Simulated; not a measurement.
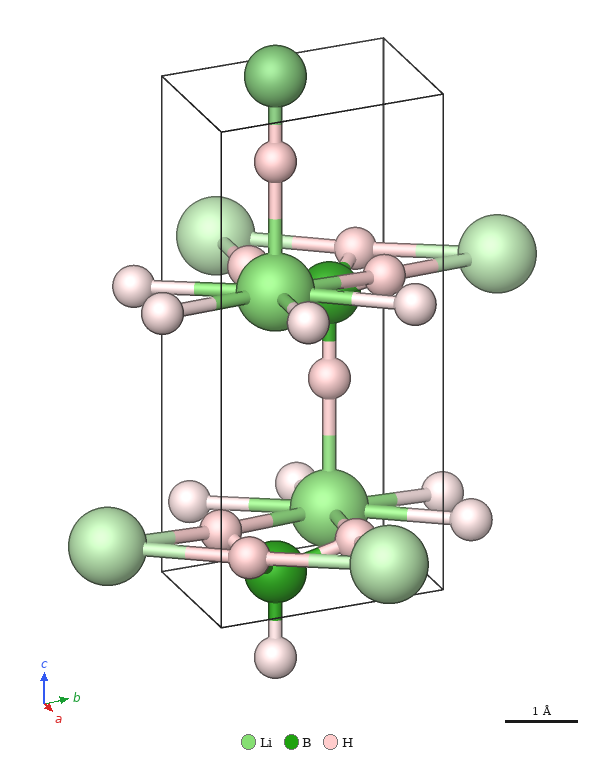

A ball-and-stick rendering, viewed slightly off an axis. The frame is the conventional unit cell; atoms at its boundary are shown with their periodic copies. Bonded neighbours in the next cells are drawn too, in fainter colours.

LiBH$_{4}$, space group P6_3mc (No. 186), a = 4.123 Å, b = 4.123 Å, c = 7.022 Å, α = 90.00°, β = 90.00°, γ = 120.00°. The structure comes from a measured structure from the Crystallography Open Database. Earlier steps of the study may have refined or changed the cell and positions. It was the input of a calculation with the program.

This one geometry was computed with an electronic-structure code (DFT, plane waves, PAW) at three levels of theory: LDA, r2SCAN and PBE+D3(BJ).

**How does the band gap change with the level of theory?**

LDA: a gap of 6.40 eV, indirect; PBE+D3(BJ): a gap of 6.84 eV, indirect; r2SCAN: a gap of 7.27 eV, indirect.

**Collect the results in a table.**

| level | cutoff (eV) | k-mesh of the run's cell | gap (eV) | pressure (GPa) |
| --- | --- | --- | --- | --- |
| LDA | 420 | 6×6×4 | 6.40 | -0.3 |
| r2SCAN | 500 | 6×6×4 | 7.27 | 0.5 |
| PBE+D3(BJ) | 420 | 6×6×4 | 6.84 | 0.0 |

Gaps are taken on the k-mesh or band path of each run.

Wall times with 12 atoms in the input: LDA single point, 8.9 s; PBE+D3(BJ) single point, 9 s; r2SCAN single point, 18 s. They ran on 4 threads of Arm Neoverse V2. This isn't a like-for-like benchmark. The hosts were shared with other jobs. The program was a development build.
